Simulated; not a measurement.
System: CdO.

```
CELL_PARAMETERS angstrom
5.13485 0.00000 0.00000
0.00000 0.00000 -5.13485
0.00000 5.13485 0.00000
ATOMIC_POSITIONS crystal
Cd 0.50000 0.50000 0.00000
Cd 0.00000 0.50000 0.50000
Cd 0.00000 0.00000 0.00000
Cd 0.50000 0.00000 0.50000
O 0.25000 0.75000 0.25000
O 0.75000 0.75000 0.75000
O 0.75000 0.25000 0.25000
O 0.25000 0.25000 0.75000
```

Space group F-43m; a cell that goes back to a database of computed crystals (as listed there, or changed since), not necessarily the ambient phase.

Level of theory: DFT PBE, scalar-relativistic, plane waves, PAW.

**What will maps of the valence pseudo-density and electron localisation function show?**

Cd–O (2.22 Å): the density is about 0.47 e/Å³ at the midpoint; the ELF peaks at about 0.85 in the valence shell of O, 0.6 Å from its nucleus, and drops to about 0.10 between the two atoms; no shared electron pair shows on this line.

**Does the calculation make it a metal, or give it a gap?**

It is metallic or semimetallic at this level of theory: no gap opens.

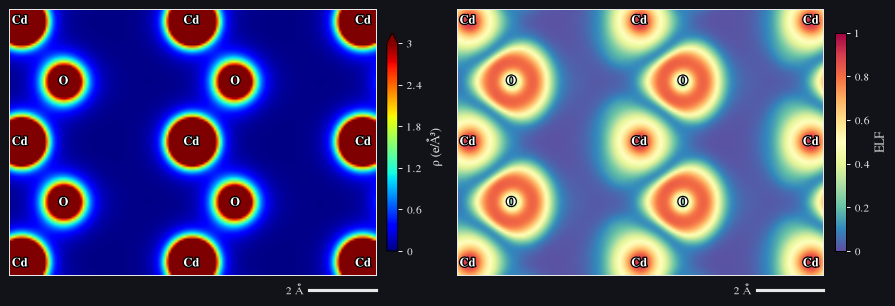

Computed valence pseudo-density and electron localisation function on the (101) plane of the conventional cell, in this order. 

Cost: the PBE cell relaxation behind this (2 atoms in its input) needed 14 s of wall time on one thread of Intel Xeon 6975P-C (Granite Rapids), with a peak memory of 0.43 GiB. Command: `dft run input.yaml --threads 1 --pin off --max-ram 2560MiB --backend cpu --events-out ev --progress --plain --runs-dir out`. The host was shared, and the program was a development build.
